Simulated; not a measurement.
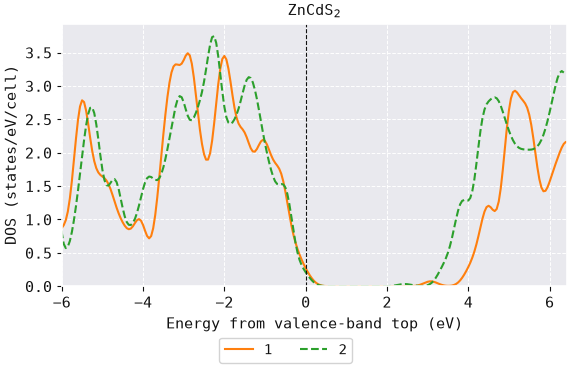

Total densities of states of ZnCdS$_{2}$, space group P-4m2 (No. 115), 4 atoms in the cell, hydrostatic strain −5.4%, by two methods on the same cell. The curves are built from the levels of the k mesh with Gaussians 0.4 eV wide, which also blur the band edges. Each is counted from its own valence-band top.

Which curve is which? The methods: r2SCAN, HSE06.

Answer. 1 is HSE06; 2 is r2SCAN. HSE06 gives a gap of 3.08 eV and r2SCAN gives a gap of 2.44 eV.

The meshes differ, so part of the difference in shape comes from the coarser one.

Settings. HSE06: DFT, HSE06, plane waves, PAW, no spin polarisation, 4×4×4 k mesh, 420 eV cutoff. r2SCAN: DFT, r2SCAN, plane waves, PAW, no spin polarisation, 6×6×4 k mesh, 500 eV cutoff.

Wall times with 4 atoms in the input: r2SCAN single point, 9 s; HSE06 single point, 62 s. They ran on 4 threads of Arm Neoverse N1. The times give a sense of scale, and aren't a controlled comparison. The hosts were shared with other jobs. The program was a development build.
